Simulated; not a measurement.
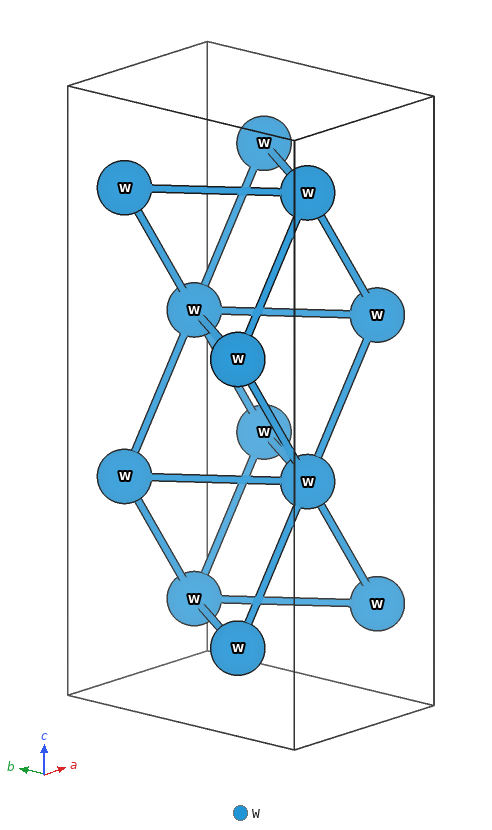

Ball-and-stick drawing of the structure, looking from a general direction. One conventional unit cell is framed, with atoms on its boundary repeated.

W, space group Cmme (No. 67), a = 3.19 Å, b = 4.52 Å, c = 9.54 Å, α = 90.00°, β = 90.00°, γ = 90.00°.

The numbers come from DFT PBE, scalar-relativistic, plane waves, PAW, using plane waves up to 420 eV, k-points about 0.13 Å⁻¹ apart, Gaussian smearing of 0.15 eV, no spin polarisation.

What is the band gap, if any?

Answer. No gap: in this calculation bands cross the Fermi level.

What is the pressure at this volume?

Answer. The computed pressure is -12.1 GPa (stretched: it would shrink). The stress isn't hydrostatic: its largest component is 13.4 GPa in size.

Origin of the cell: a measured structure from the Crystallography Open Database. The crystal was then opened or pressed together across a cut. It was run through an electronic-structure code as a DFT input.

At this level of theory the run's own cell isn't at rest (stretched, at -12 GPa and forces up to 1.6 eV/Å), so its distances can differ from those at equilibrium, the more so the softer the solid.

The PBE single point behind this (4 atoms in its input) took 6.3 s of wall time on 2 threads of Intel Xeon 6975P-C (Granite Rapids), with a peak memory of 0.73 GiB. Command: `dft run input.yaml --threads 2 --pin off --max-ram 5120MiB --backend cpu --events-out ev --progress --plain --runs-dir out`. The host was shared with other jobs. The program was a development build.
